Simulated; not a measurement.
AlN: several calculations on one system

### Relaxation

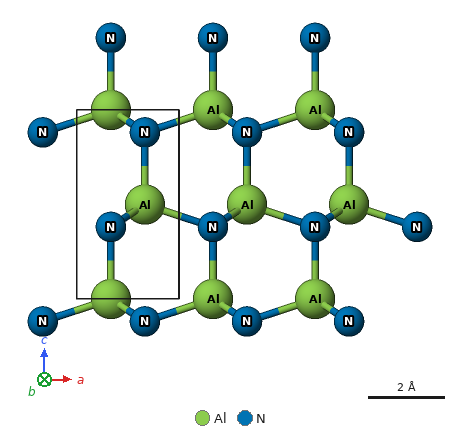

Starting structure of a crystal of AlN (set up in P6_3mc). A ball-and-stick model of the cell of the calculation, repeated 3 × 1 × 1 with one cell outlined, seen along the b axis.

All numbers below come from an electronic-structure code, DFT r2SCAN, scalar-relativistic, plane waves, PAW.

The input:
```yaml
crystal:
  lattice:
    - [3.128588136, 0.0, 0.0]
    - [-1.564294068, 2.7094368037, 0.0]
    - [0.0, 0.0, 5.016955]
  atoms:
    - { symbol: Al, position: [0.66666667, 0.33333333, 0.499287] }
    - { symbol: Al, position: [0.33333333, 0.66666667, 0.999287] }
    - { symbol: "N", position: [0.66666667, 0.33333333, 0.880713] }
    - { symbol: "N", position: [0.33333333, 0.66666667, 0.380713] }
basis:
  ecutwfc: 500
kpoints:
  mp_grid: { grid: [12, 12, 6] }
hamiltonian:
  xc: r2scan
scf:
  occupations: { method: gaussian, width: 0.02 }
output:
  forces: true
  stress: true
  eigenvalues: true
relax:
  adjacent_minimum: "off"
  f_tol: 0.005
  max_steps: 80
  cell: { stress_tol: 0.05 }
```

Command:
```bash
dft run input.yaml --threads 1 --pin off --max-ram 2560MiB --backend cpu --events-out ev --progress --plain --runs-dir out
```

Q: What does the optimiser find from here?

A: The energy falls by 12.7 meV per cell of the calculation in 3 accepted moves (4 points after the start). The largest force component goes from 0.0042 to 0.0013 eV/Å. Pressure: −4.39 GPa at the start and 0.00 GPa at the end. The SCF was repeated once at an unchanged geometry on a basis and grid sized afresh for the cell, which shifted the energy by 0.2 meV per cell of the calculation at most. The atoms keep their places relative to the cell (all moves are under 0.005 Å). Cell: a = b 3.129 → 3.107 Å (−0.7 %), c 5.017 → 4.979 Å (−0.8 %). Volume −2.1 %. Some distances before and after: Al1–N3 1.914 → 1.900 Å, Al1–N4 1.902 → 1.888 Å. The space group stays P6_3mc (No. 186).

Step by step:

```json
{"step": "0", "E − E(0), meV/atom": "0.00", "largest force component, eV/Å": "0.0042", "pressure, GPa": "-4.39", "volume, Å³/atom": "10.632", "note": ""}
{"step": "1", "E − E(0), meV/atom": "-2.49", "largest force component, eV/Å": "0.0001", "pressure, GPa": "-2.12", "volume, Å³/atom": "10.511", "note": ""}
{"step": "2", "E − E(0), meV/atom": "-3.23", "largest force component, eV/Å": "0.0025", "pressure, GPa": "0.07", "volume, Å³/atom": "10.400", "note": ""}
{"step": "3", "E − E(0), meV/atom": "-3.23", "largest force component, eV/Å": "0.0013", "pressure, GPa": "0.00", "volume, Å³/atom": "10.403", "note": ""}
{"step": "4", "E − E(0), meV/atom": "-3.18", "largest force component, eV/Å": "0.0013", "pressure, GPa": "0.00", "volume, Å³/atom": "10.403", "note": "same geometry, new basis"}
```

### Relaxation

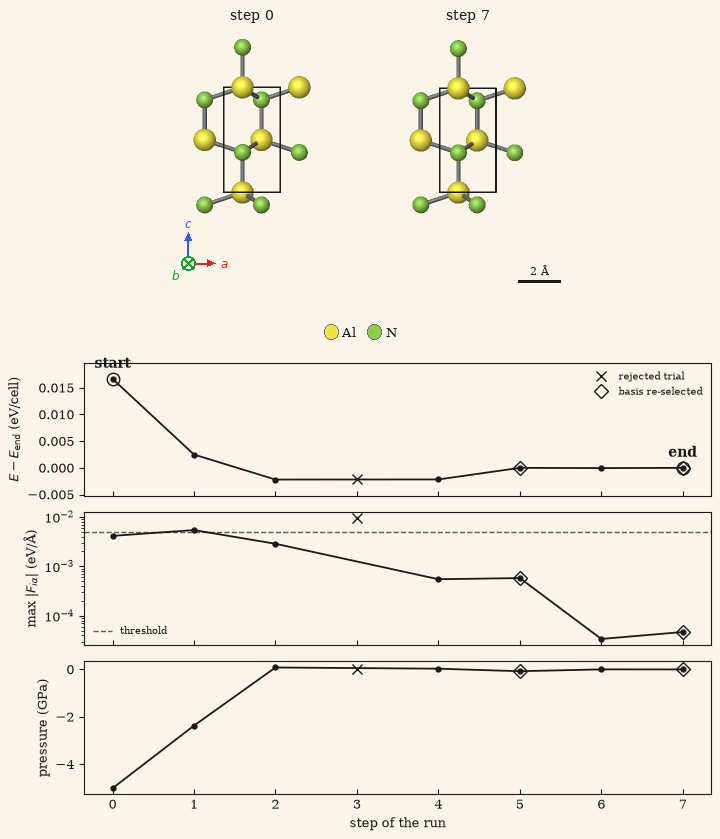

First and last geometry of a relaxation of solid AlN (set up in P6_3mc), with the history of the run. The picture is a ball-and-stick view of the cell of the calculation, seen along the b axis.

These are results of an electronic-structure code, DFT HSE06, scalar-relativistic, plane waves, PAW, not measurements. Set-up: plane-wave cutoff 420 eV; k-point mesh 12 × 12 × 6; occupations gaussian; smearing width 0.02 eV; no spin polarisation; cell and atoms relaxed; force threshold 0.005 eV/Å; at most 80 steps.

**Read the history and describe the run.**

It converged. The energy falls by 16.7 meV per cell of the calculation in 4 accepted moves (7 points after the start). The largest force component goes from 0.0041 to under 0.0001 eV/Å. Pressure: −5.01 GPa at the start and 0.00 GPa at the end. The line search rejected the trial step at point 3 of the run, counted from 0. At 2 points the geometry stayed and the basis and grid were re-selected for the new cell (energy shift of 2.2 meV per cell of the calculation at most each time). The atoms keep their places relative to the cell (all moves are under 0.005 Å). Cell: a = b 3.129 → 3.105 Å (−0.8 %), c 5.017 → 4.969 Å (−1.0 %). Volume −2.5 %. Near-neighbour distances that change, for instance: Al–N 1.902 → 1.886 Å, Al–N 1.914 → 1.898 Å. The space group stays P6_3mc (No. 186). Cost: 82 s on 8 threads of AMD EPYC 9R45 96-Core Processor (Zen 5), on a shared host, peak memory 3.5 GiB.

```
step  E − E(0), meV/atom  largest force component, eV/Å  pressure, GPa  volume, Å³/atom                      note
   0                0.00                         0.0041          -5.01           10.632                          
   1               -3.54                         0.0054          -2.37           10.493                          
   2               -4.71                         0.0029           0.08           10.372                          
   3               -4.70                         0.0094           0.01           10.375                  rejected
   4               -4.71                         0.0005           0.03           10.375                          
   5               -4.17                         0.0006          -0.08           10.375  same geometry, new basis
   6               -4.18                         0.0000           0.00           10.371                          
   7               -4.17                         0.0000           0.00           10.371  same geometry, new basis
```

### A change

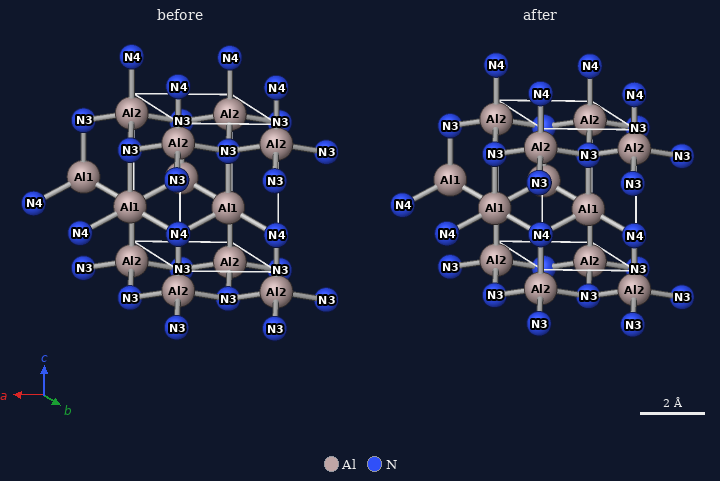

Left: a crystal of AlN (set up in P6_3mc). Right: the same structure after one change, at the same scale. A ball-and-stick model of the cell of the calculation, repeated 2 × 2 × 1 with one cell outlined, seen from a free direction.

The calculation used DFT r2SCAN, scalar-relativistic, plane waves, PAW. Settings: plane-wave cutoff 500 eV; k-point mesh 12 × 12 × 6; occupations gaussian; smearing width 0.02 eV; no spin polarisation.

**What was changed?**

Equal strain along all axes, −4.5 %, is applied. The cell is then held and the atoms relaxed.

**What does the change do?**

The drawn cell changes as follows: a = b 3.107 → 2.967 Å (−4.5 %), c 4.979 → 4.755 Å (−4.5 %); the volume changes by −12.9 %. The atoms keep their places relative to the cell (all moves are under 0.005 Å). Near-neighbour distances before and after: Al–N 1.891 → 1.802 to 1.818 Å. The space group stays P6_3mc (No. 186). The energy rises by 142 meV per atom. The pressure goes from 0.0 to 37.9 GPa. The principal stresses (compression positive) are 35.4 GPa along c and 39.1 GPa across it.
